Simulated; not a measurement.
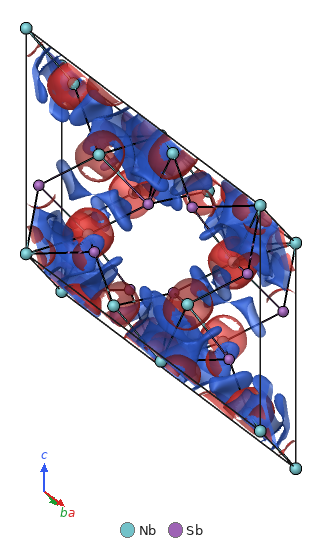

The picture shows: Nb5Sb4. Density of the crystal less the sum of free-atom densities: blue surfaces at +0.04 and red ones at −0.04 e/Å³, in the conventional cell seen at an oblique angle (the regions close to the nuclei are left out). Cores are masked to 1.0 Å (Nb) and 0.9 Å (Sb).

Space group C2/m. The cell comes from a database of computed structures, not from a measurement.

These are results of DFT PBE, scalar-relativistic, plane waves, PAW, not measurements.

In a PAW calculation such maps are meaningful between the atoms, not at the nuclei.

Input file:

```
crystal:
  lattice:
    - [0.0, 3.5845199836, 0.0]
    - [0.0192367218, 1.7922599918, 7.3630563033]
    - [7.3633777102, 1.7922599918, 0.0]
  atoms:
    - { symbol: Nb, position: [0.0, 0.0, 0.0] }
    - { symbol: Nb, position: [0.37351081, 0.93751063, 0.31546775] }
    - { symbol: Nb, position: [0.31093684, 0.31673243, 0.06139389] }
    - { symbol: Nb, position: [0.68906316, 0.68326757, 0.93860611] }
    - { symbol: Nb, position: [0.62648919, 0.06248937, 0.68453225] }
    - { symbol: Sb, position: [0.29094979, 0.76318559, 0.65491483] }
    - { symbol: Sb, position: [0.05406581, 0.65410552, 0.23776286] }
    - { symbol: Sb, position: [0.94593419, 0.34589448, 0.76223714] }
    - { symbol: Sb, position: [0.70905021, 0.23681441, 0.34508517] }
basis:
  ecutwfc: 420
  fft_grid_basis: typed
kpoints:
  mp_grid: { grid: [10, 10, 10] }
hamiltonian:
  xc: pbe
  pseudopotentials: { kind: paw }
scf:
  occupations: { method: gaussian, width: 0.05 }
output:
  forces: true
  stress: true
  eigenvalues: true
  bader: true
  write_density: true
  volumetric_format: npy
  elf: true
```

Run with:

```sh
dft run input.yaml --threads 2 --pin off --max-ram 4096MiB --backend cpu --events-out ev --progress --plain --runs-dir out
```

The picture shows the conventional cell (a = 14.73 Å, b = 3.58 Å, c = 10.40 Å, α = 90.00°, β = 134.93°, γ = 90.00°).

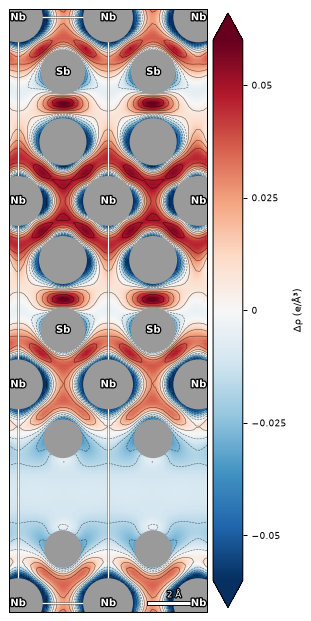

Also shown: a map on the (101) plane of the conventional cell, with grey discs over the atomic cores.

**Describe the bonding charge.**

Nb–Sb (2.81 Å): Δρ is +0.05 e/Å³ at the midpoint.
- Nb–Nb (2.97 Å): Δρ is +0.06 e/Å³ at the midpoint (this contact isn't in the plane drawn).
- Over the whole cell, outside the masked cores, the largest gain, 0.06 e/Å³, lies 1.2 Å from an antimony nucleus and 1.6 Å from a niobium one, and the largest loss lies at the edge of the masked core of Nb.
- In all about 0.32 e an atom is rearranged against the free atoms.
- Bader charges: Nb +0.37 to +0.61 and Sb −0.70 e.

Cost of the run: 4.3 min on 2 threads of Arm Neoverse N1, on a shared host, peak memory 2.4 GiB.
